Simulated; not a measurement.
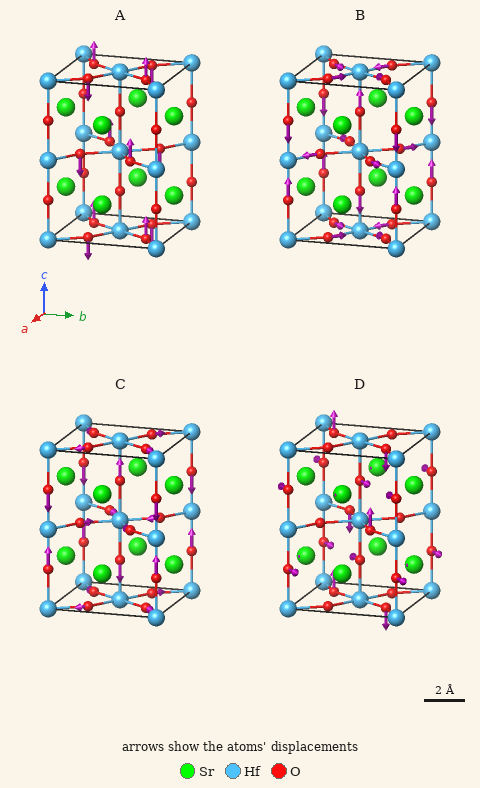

Four optical modes of crystalline SrHfO$_{3}$ at the zone centre, in no order (one member of each degenerate set). The purple arrows are the displacements of the atoms (eigenvector over the root of the mass), of arbitrary overall length and sign. A ball-and-stick model of the conventional cell (2 times the calculation's cell), seen slightly off an axis. Lengths and directions refer to the drawn axes. Only the shorter bonds are drawn.

The calculation used DFT PBE, scalar-relativistic, plane waves, PAW. (plane-wave cutoff 420 eV; k-point mesh 6 × 6 × 6; occupations gaussian; smearing width 0.05 eV; no spin polarisation)

Frequencies are those without the non-analytic (LO–TO) term.

### Order them from the lowest to the highest frequency (imaginary ones first).

A (245 cm⁻¹), D (379 cm⁻¹), C (572 cm⁻¹), B (794 cm⁻¹). A, B₁u: The Sr and Hf and O (4a) atoms stay at rest; all motion is along c; atoms of one kind move against one another, with no net shift of their sublattice. D, E_g: The Hf atoms stay at rest; atoms of one kind move against one another, with no net shift of any sublattice; the kinetic energy is shared as O 99 %, Sr 1 %. C, A₂g: The Sr and Hf atoms stay at rest; atoms of one kind move against one another, with no net shift of any sublattice; it stretches the shortest Hf–O bonds (2.09 Å). B, A₂g: The Sr and Hf atoms stay at rest; atoms of one kind move against one another, with no net shift of any sublattice; it stretches the shortest Hf–O bonds (2.09 Å). Not drawn: 1 imaginary level (81i cm⁻¹), so the structure is unstable.

Run time: the PBE phonon run behind this took 4.6 min of wall time on 2 threads of Arm Neoverse V1, with a peak memory of 0.99 GiB. Command: `dft run input.yaml --threads 2 --pin off --max-ram 5120MiB --backend cpu --events-out ev --progress --plain --runs-dir out`. The host was shared, so the time is rough. The program was a development build.
